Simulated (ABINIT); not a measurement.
Effective mass calculation of TlCl (part 1 of 2)

System: TlCl (Fm-3m, 2 atoms in the cell).
Method: Kohn-Sham DFT of a periodic cell, PBE, JTH PAW PBE v2.0, no spin polarisation (ABINIT 10.8.3).

The structure derives from a Materials Project entry.

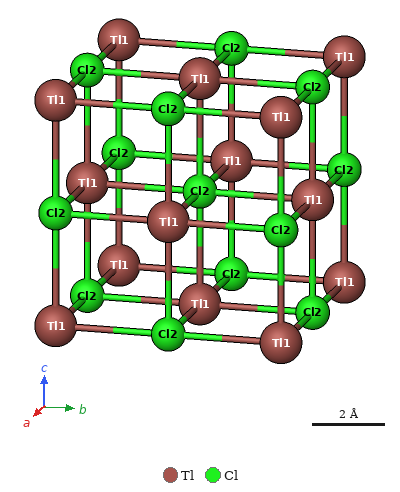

Fig. 1: The structure (ball-and-stick view of the cell 4 times as large as that of the calculation, set on its symmetry axes, seen slightly off an axis; atoms are numbered from 1 in the order of the input). Near neighbours in the crystal (not all of them lie inside the picture): Tl has 6 Cl at 3.26 Å; Cl has 6 Tl at 3.26 Å.

**Input**
```
# Datasets
ndtset 3

# Pseudopotentials
pp_dirpath "./"
pseudos "Tl.GGA_PBE-JTH.xml, Cl.GGA_PBE-JTH.xml"

# Structure
acell 3*1.0
rprim
     0.0000000000     6.1644567695     6.1644567695
     6.1644567695     0.0000000000     6.1644567695
     6.1644567695     6.1644567695     0.0000000000
ntypat 2
znucl 81 17
natom 2
typat 1 2
chkprim 0
chksymtnons 0
tolsym 1.0e-6
xred
            0.0            0.0            0.0
            1/2            1/2            1/2

# Plane-wave basis
ecut 25.0
pawecutdg 47.0
pawxcdev 0
ecutsm 0.5

# Exchange and correlation
ixc 11

# Bands and occupations
occopt 1

# SCF cycle
nstep 80
diemac 6.0

# Output
iomode 3
prteig 0
prtebands 0

# Dataset 1: ground state
kptopt1 1
ngkpt1 5 5 5
nshiftk1 1
shiftk1 0.0 0.0 0.0
nband1 10
tolvrs1 1.0e-11
prtden1 1
prtwf1 0

# Datasets 2 and 3: the band edges
kptopt2 0
nkpt2 1
kpt2
  0.4000000000 0.0 0.0
istwfk2 1*1
nband2 16
getden2 1
kptopt3 0
nkpt3 1
kpt3
  0.4000000000 0.0 0.0
istwfk3 1*1
nband3 16
getden3 1

# Dataset 2: bands at fixed density
iscf2 -2
nbdbuf2 2
tolwfr2 1.0e-20
nstep2 200

# Dataset 3: effective masses
iscf3 -3
getwfk3 2
rfelfd3 2
rfdir3 1 1 1
nqpt3 1
qpt3 0.0 0.0 0.0
tolwfr3 1.0e-20
nbdbuf3 2
nstep3 200
efmas3 1
efmas_bands3 10 11
efmas_calc_dirs3 1
efmas_n_dirs3 5
efmas_dirs3
  1 0 0
  0 1 0
  0 0 1
  1 1 0
  1 1 1
efmas_ntheta3 100
prtwf3 0
prtden3 0
prtpot3 0
```

Launch command:
```bash
abinit run.abi > log 2>&1
```

**What the program printed**
```
.Version 10.8.3 of ABINIT
 DATASET    1 : space group Fm -3 m (#225); Bravais cF (face-center cubic)
================================================================================
 Values of the parameters that define the memory need for DATASET  1.
     intxc =       0    ionmov =       0      iscf =      17    lmnmax =      18
     lnmax =       6     mgfft =      40  mpssoang =       3    mqgrid =    3001
     natom =       2  nloc_mem =       2    nspden =       1   nspinor =       1
    nsppol =       1      nsym =      48    n1xccc =       1    ntypat =       2
    occopt =       1   xclevel =       2
       mpw =        2818          nfft =       64000          nkpt =          10
 PAW method is used; the additional fine FFT grid is defined by:
   mgfftf=        54    nfftf =    157464
================================================================================
================================================================================

 DATASET    2 : space group Fm -3 m (#225); Bravais cF (face-center cubic)
================================================================================
 Values of the parameters that define the memory need for DATASET  2.
     intxc =       0    ionmov =       0      iscf =      -2    lmnmax =      18
     lnmax =       6     mgfft =      40  mpssoang =       3    mqgrid =    3001
     natom =       2  nloc_mem =       2    nspden =       1   nspinor =       1
    nsppol =       1      nsym =      48    n1xccc =       1    ntypat =       2
    occopt =       1   xclevel =       2
       mpw =        2812          nfft =       64000          nkpt =           1
 PAW method is used; the additional fine FFT grid is defined by:
   mgfftf=        54    nfftf =    157464
================================================================================
================================================================================

 DATASET    3 : space group Fm -3 m (#225); Bravais cF (face-center cubic)
================================================================================
 Values of the parameters that define the memory need for DATASET  3 (RF).
     intxc =       0      iscf =      -3    lmnmax =      18     lnmax =       6
     mgfft =      40  mpssoang =       3    mqgrid =    3001     natom =       2
  nloc_mem =       2    nspden =       1   nspinor =       1    nsppol =       1
      nsym =      48    n1xccc =       1    ntypat =       2    occopt =       1
   xclevel =       2
      nfft =       64000          nkpt =           1
================================================================================
================================================================================

--------------------------------------------------------------------------------
------------- Echo of variables that govern the present computation ------------
--------------------------------------------------------------------------------
 -outvars: echo values of preprocessed input variables --------
            acell      1.0000000000E+00  1.0000000000E+00  1.0000000000E+00 Bohr
              amu      2.04383300E+02  3.54527000E+01
          chkprim           0
      chksymtnons           0
           diemac      6.00000000E+00
             ecut      2.50000000E+01 Hartree
           ecutsm      5.00000000E-01 Hartree
           getden1          0
           getden2          1
           getden3          1
           getwfk1          0
           getwfk2          0
           getwfk3          2
             iscf1         17
             iscf2         -2
             iscf3         -3
              ixc          11
           jdtset        1    2    3
           kptopt1          1
           kptopt2          0
           kptopt3          0
         kptrlatt        5    0    0      0    5    0      0    0    5
          kptrlen1     4.35892918E+01
          kptrlen2     3.00000000E+01
          kptrlen3     3.00000000E+01
            natom           2
            nband1         10
            nband2         16
            nband3         16
           nbdbuf1          0
           nbdbuf2          2
           nbdbuf3          2
           ndtset           3
            ngfft          40      40      40
          ngfftdg          54      54      54
             nkpt1         10
             nkpt2          1
             nkpt3          1
             nqpt1          0
             nqpt2          0
             nqpt3          1
            nstep1         80
            nstep2        200
            nstep3        200
             nsym          48
           ntypat           2
        optdriver1          0
        optdriver2          0
        optdriver3          1
        pawecutdg      4.70000000E+01 Hartree
         pawxcdev           0
           prtden1          1
           prtden2          1
           prtden3          0
        prtebands           0
           prteig           0
            prtwf1          0
            prtwf2          1
            prtwf3          0
           rfelfd1          0
           rfelfd2          0
           rfelfd3          2
            rprim      0.0000000000E+00  6.1644567695E+00  6.1644567695E+00
                       6.1644567695E+00  0.0000000000E+00  6.1644567695E+00
                       6.1644567695E+00  6.1644567695E+00  0.0000000000E+00
           shiftk1     0.00000000E+00  0.00000000E+00  0.00000000E+00
           shiftk2     5.00000000E-01  5.00000000E-01  5.00000000E-01
           shiftk3     5.00000000E-01  5.00000000E-01  5.00000000E-01
          spgroup         225
           tolsym      1.00000000E-06
           tolvrs1     1.00000000E-11
           tolvrs2     0.00000000E+00
           tolvrs3     0.00000000E+00
           tolwfr1     0.00000000E+00
           tolwfr2     1.00000000E-20
           tolwfr3     1.00000000E-20
            typat      1  2
           useylm           1
           xangst      0.0000000000E+00  0.0000000000E+00  0.0000000000E+00
                       3.2620900378E+00  3.2620900378E+00  3.2620900378E+00
            xcart      0.0000000000E+00  0.0000000000E+00  0.0000000000E+00
                       6.1644567695E+00  6.1644567695E+00  6.1644567695E+00
             xred      0.0000000000E+00  0.0000000000E+00  0.0000000000E+00
                       5.0000000000E-01  5.0000000000E-01  5.0000000000E-01
            znucl       81.00000   17.00000

================================================================================

 chkinp: Checking input parameters for consistency, jdtset=   1.

 chkinp: Checking input parameters for consistency, jdtset=   2.

 chkinp: Checking input parameters for consistency, jdtset=   3.

================================================================================
== DATASET  1 ==================================================================

--- !DatasetInfo
iteration_state: {dtset: 1, }
dimensions: {natom: 2, nkpt: 10, mband: 10, nsppol: 1, nspinor: 1, nspden: 1, mpw: 2818, }
cutoff_energies: {ecut:  25.0, pawecutdg:  47.0, }
electrons: {nelect:   2.00000000E+01, charge:   0.00000000E+00, occopt:   1.00000000E+00, tsmear:   1.00000000E-02, }
meta: {optdriver: 0, ionmov: 0, optcell: 0, iscf: 17, paral_kgb: 0, }
...

 Exchange-correlation functional for the present dataset will be:
  GGA: Perdew-Burke-Ernzerhof functional - ixc=11
  J.P.Perdew, K.Burke, M.Ernzerhof, PRL 77, 3865 (1996)

 Real(R)+Recip(G) space primitive vectors, cartesian coordinates (Bohr,Bohr^-1):
 R(1)=  0.0000000  6.1644568  6.1644568  G(1)= -0.0811101  0.0811101  0.0811101
 R(2)=  6.1644568  0.0000000  6.1644568  G(2)=  0.0811101 -0.0811101  0.0811101
 R(3)=  6.1644568  6.1644568  0.0000000  G(3)=  0.0811101  0.0811101 -0.0811101
 Unit cell volume ucvol=  4.6850522E+02 bohr^3
 Angles (23,13,12)=  6.00000000E+01  6.00000000E+01  6.00000000E+01 degrees

 Coarse grid specifications (used for wave-functions):

 getcut: wavevector=  0.0000  0.0000  0.0000  ngfft=  40  40  40
         ecut(hartree)=     25.000   => boxcut(ratio)=   2.03852

 Fine grid specifications (used for densities):

 getcut: wavevector=  0.0000  0.0000  0.0000  ngfft=  54  54  54
         ecut(hartree)=     47.000   => boxcut(ratio)=   2.00779

--- Pseudopotential description ------------------------------------------------
- pspini: atom type   1  psp file is ./Tl.GGA_PBE-JTH.xml
 Pseudopotential format is: paw10
 basis_size (lnmax)=  6 (lmn_size= 18), orbitals=   0   0   1   1   2   2
 Spheres core radius: rc_sph= 2.41559714
 Shapefunction is BESSEL type: shapef(r,l)=aa(1,l)*jl(q(1,l)*r)+aa(2,l)*jl(q(2,l)*r)
 Radius for shape functions =  2.01775809
 Compensation charge density is not taken into account in XC energy/potential

- pspini: atom type   2  psp file is ./Cl.GGA_PBE-JTH.xml
 Pseudopotential format is: paw10
 basis_size (lnmax)=  4 (lmn_size=  8), orbitals=   0   0   1   1
 Spheres core radius: rc_sph= 1.80364889
 Shapefunction is SIN type: shapef(r)=[sin(pi*r/rshp)/(pi*r/rshp)]**2
 Radius for shape functions =  1.25423680
 Compensation charge density is not taken into account in XC energy/potential

   5.47132859E+02                                ecore*ucvol(ha*bohr**3)
--------------------------------------------------------------------------------

================================================================================

--- !BeginCycle
iteration_state: {dtset: 1, }
solver: {iscf: 17, nstep: 80, nline: 4, wfoptalg: 10, }
tolerances: {tolvrs: 1.00E-11, }
...

     iter   Etot(hartree)      deltaE(h)  residm     nres2
 ETOT  1  -64.874469317278    -6.487E+01 1.182E+00 2.369E+01
 ETOT  2  -66.645193770613    -1.771E+00 3.387E-02 4.568E+01
 ETOT  3  -66.501090771683     1.441E-01 1.195E-02 2.038E+01
 ETOT  4  -66.475709494332     2.538E-02 4.341E-03 8.812E+00
 ETOT  5  -66.476152622198    -4.431E-04 1.612E-04 8.476E+00
 ETOT  6  -66.473592808292     2.560E-03 2.257E-05 8.019E+00
 ETOT  7  -66.447429284865     2.616E-02 2.232E-03 3.658E+00
 ETOT  8  -66.440145813721     7.283E-03 7.344E-04 1.079E+00
 ETOT  9  -66.437257603351     2.888E-03 1.951E-04 1.829E-01
 ETOT 10  -66.436645050740     6.126E-04 2.114E-04 7.962E-03
 ETOT 11  -66.436685551170    -4.050E-05 1.268E-05 6.512E-04
 ETOT 12  -66.436691965619    -6.414E-06 5.538E-07 1.389E-03
 ETOT 13  -66.436695183934    -3.218E-06 2.155E-07 1.212E-03
 ETOT 14  -66.436694255340     9.286E-07 3.216E-08 1.036E-03
 ETOT 15  -66.436692001698     2.254E-06 1.413E-07 2.723E-04
 ETOT 16  -66.436692532421    -5.307E-07 2.704E-08 2.187E-04
 ETOT 17  -66.436691955960     5.765E-07 2.436E-08 5.369E-05
 ETOT 18  -66.436691815938     1.400E-07 1.304E-08 7.992E-06
 ETOT 19  -66.436691796017     1.992E-08 2.788E-09 5.353E-08
 ETOT 20  -66.436691796856    -8.392E-10 2.626E-10 2.757E-08
 ETOT 21  -66.436691797142    -2.863E-10 5.166E-11 2.487E-08
 ETOT 22  -66.436691796917     2.254E-10 3.032E-11 1.308E-09
 ETOT 23  -66.436691796899     1.739E-11 3.040E-12 9.138E-11
 ETOT 24  -66.436691796898     7.105E-13 2.115E-13 6.059E-11
 ETOT 25  -66.436691796899    -1.990E-13 1.907E-14 1.889E-11
 ETOT 26  -66.436691796895     4.093E-12 4.141E-14 5.382E-13

 At SCF step   26       nres2   =  5.38E-13 < tolvrs=  1.00E-11 =>converged.

 Cartesian components of stress tensor (hartree/bohr^3)
  sigma(1 1)= -5.99779744E-07  sigma(3 2)=  0.00000000E+00
  sigma(2 2)= -5.99779744E-07  sigma(3 1)=  0.00000000E+00
  sigma(3 3)= -5.99779744E-07  sigma(2 1)=  0.00000000E+00

--- !ResultsGS
iteration_state: {dtset: 1, }
comment   : Summary of ground state results
lattice_vectors:
- [  0.0000000,   6.1644568,   6.1644568, ]
- [  6.1644568,   0.0000000,   6.1644568, ]
- [  6.1644568,   6.1644568,   0.0000000, ]
lattice_lengths: [   8.71786,    8.71786,    8.71786, ]
lattice_angles: [ 60.000,  60.000,  60.000, ] # degrees, (23, 13, 12)
lattice_volume:   4.6850522E+02
convergence: {deltae:  4.093E-12, res2:  5.382E-13, residm:  4.141E-14, diffor: null, }
etotal    :  -6.64366918E+01
entropy   :   0.00000000E+00
fermie    :   4.42959757E-02
cartesian_stress_tensor: # hartree/bohr^3
- [ -5.99779744E-07,   0.00000000E+00,   0.00000000E+00, ]
- [  0.00000000E+00,  -5.99779744E-07,   0.00000000E+00, ]
- [  0.00000000E+00,   0.00000000E+00,  -5.99779744E-07, ]
pressure_GPa:   1.7646E-02
xred      :
- [  0.0000E+00,   0.0000E+00,   0.0000E+00, Tl]
- [  5.0000E-01,   5.0000E-01,   5.0000E-01, Cl]
cartesian_forces: # hartree/bohr
- [ -0.00000000E+00,  -0.00000000E+00,  -0.00000000E+00, ]
- [ -0.00000000E+00,  -0.00000000E+00,  -0.00000000E+00, ]
force_length_stats: {min:   0.00000000E+00, max:   0.00000000E+00, mean:   0.00000000E+00, }
...

 Integrated electronic density in atomic spheres:
 ------------------------------------------------
 Atom  Sphere_radius  Integrated_density
    1        2.41560         10.66613017
    2        1.80365          4.32827954

================================================================================

 ----iterations are completed or convergence reached----

 Mean square residual over all n,k,spin=   15.394E-16; max=  41.406E-15
 reduced coordinates (array xred) for    2 atoms
       0.000000000000      0.000000000000      0.000000000000
       0.500000000000      0.500000000000      0.500000000000
 rms dE/dt=  0.0000E+00; max dE/dt=  0.0000E+00; dE/dt below (all hartree)
    1       0.000000000000      0.000000000000      0.000000000000
    2       0.000000000000      0.000000000000      0.000000000000

 cartesian coordinates (angstrom) at end:
    1      0.00000000000000     0.00000000000000     0.00000000000000
    2      3.26209003780309     3.26209003780309     3.26209003780309

 cartesian forces (hartree/bohr) at end:
    1     -0.00000000000000    -0.00000000000000    -0.00000000000000
    2     -0.00000000000000    -0.00000000000000    -0.00000000000000
 frms,max,avg= 0.0000000E+00 0.0000000E+00   0.000E+00  0.000E+00  0.000E+00 h/b

 cartesian forces (eV/Angstrom) at end:
    1     -0.00000000000000    -0.00000000000000    -0.00000000000000
    2     -0.00000000000000    -0.00000000000000    -0.00000000000000
 frms,max,avg= 0.0000000E+00 0.0000000E+00   0.000E+00  0.000E+00  0.000E+00 e/A
 length scales=  1.000000000000  1.000000000000  1.000000000000 bohr
              =  0.529177210544  0.529177210544  0.529177210544 angstroms
 Fermi (or HOMO) energy (hartree) =   0.04430   Average Vxc (hartree)=  -0.28449
 Eigenvalues (hartree) for nkpt=  10  k points:
 kpt#   1, nband= 10, wtk=  0.00800, kpt=  0.0000  0.0000  0.0000 (reduced coord)
  -0.44793   -0.30502   -0.30502   -0.30502   -0.30419   -0.30419   -0.09284   -0.00849
  -0.00849   -0.00849
 prteigrs : prtvol=0 or 1, do not print more k-points.

--- !EnergyTerms
iteration_state     : {dtset: 1, }
comment             : Components of total free energy in Hartree
kinetic             :  1.15564391071640E+01
hartree             :  2.12340020602904E+01
xc                  : -7.07483490924992E+00
Ewald energy        : -4.85781376197483E+01
psp_core            :  1.16782661465303E+00
local_psp           : -6.74061441289803E+01
PAW spherical_terms :  2.26641571890908E+01
total_energy        : -6.64366916867804E+01
total_energy_eV     : -1.80783447839414E+03
...

--- !EnergyTermsDC
iteration_state     : {dtset: 1, }
comment             : '"Double-counting" decomposition of free energy'
band_energy         : -4.17429912515713E+00
Ewald energy        : -4.85781376197483E+01
psp_core            :  1.16782661465303E+00
xc_dc               : -2.10116037106336E+01
PAW spherical_terms :  6.15952204399144E+00
total_energy_dc     : -6.64366917968946E+01
total_energy_dc_eV  : -1.80783448139050E+03
...
```

The ABINIT run behind this (2 atoms in its input) took 37 s (wall time) on one thread of Arm Neoverse V1. The host was shared, so the time is rough.
